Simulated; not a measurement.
Consider this structure.

```xyz
12
Lattice="4.9817 0.0000 0.0000 0.0000 4.9817 0.0000 0.0000 0.0000 7.3354" Properties=species:S:1:pos:R:3 pbc="T T T"
Si    0.0000    0.0000    0.0000
Si    0.0000    2.4909    1.8339
O     0.4804    1.2454    0.9169
O     1.2454    2.9713    2.7508
O     3.7363    2.0105    2.7508
O     4.5014    3.7363    0.9169
Si    2.4909    2.4909    3.6677
Si    2.4909    0.0000    5.5016
O     2.9713    3.7363    4.5846
O     3.7363    0.4804    6.4185
O     1.2454    4.5014    6.4185
O     2.0105    1.2454    4.5846
```

**Characterise the structure given above.**

It has the composition SiO2. Its lattice is body-centred tetragonal, its space group I-42d (No. 122). The cell comprises 4 formula units: 4 Si, 8 O. Si bonds to four O in a tetrahedral arrangement at 1.62 Å. O is coordinated by two Si in a bent arrangement at 1.62 Å. The bonds build a three-dimensional framework.

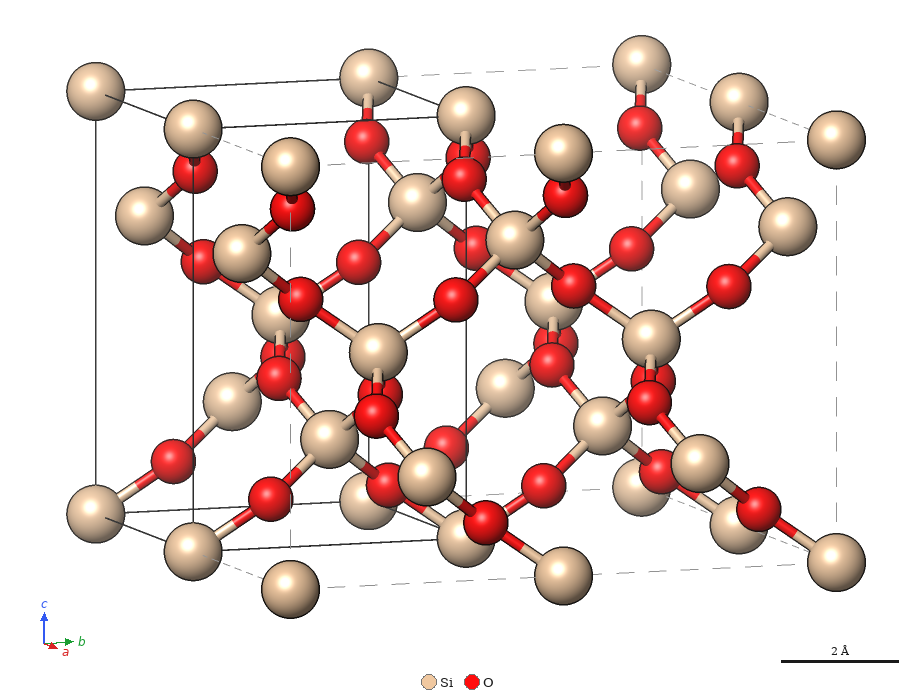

Crystal structure, ball-and-stick style, seen slightly off an axis. The drawing covers 2×2×1 cells, and the solid lines enclose one conventional unit cell.

The starting point was a structure listed in the Materials Project. The geometry was optimised with DFT PBEsol, scalar-relativistic, plane waves, PAW.

Cost: the PBEsol cell relaxation behind this (6 atoms in its input) took 6.7 s of wall time on 8 threads of Arm Neoverse V2, with a peak memory of 0.42 GiB. Command: `dft run input.yaml --threads 8 --pin off --max-ram 16384MiB --backend cpu --events-out ev --progress --plain --runs-dir out`. The host was shared, so the time is rough. The program was a development build.
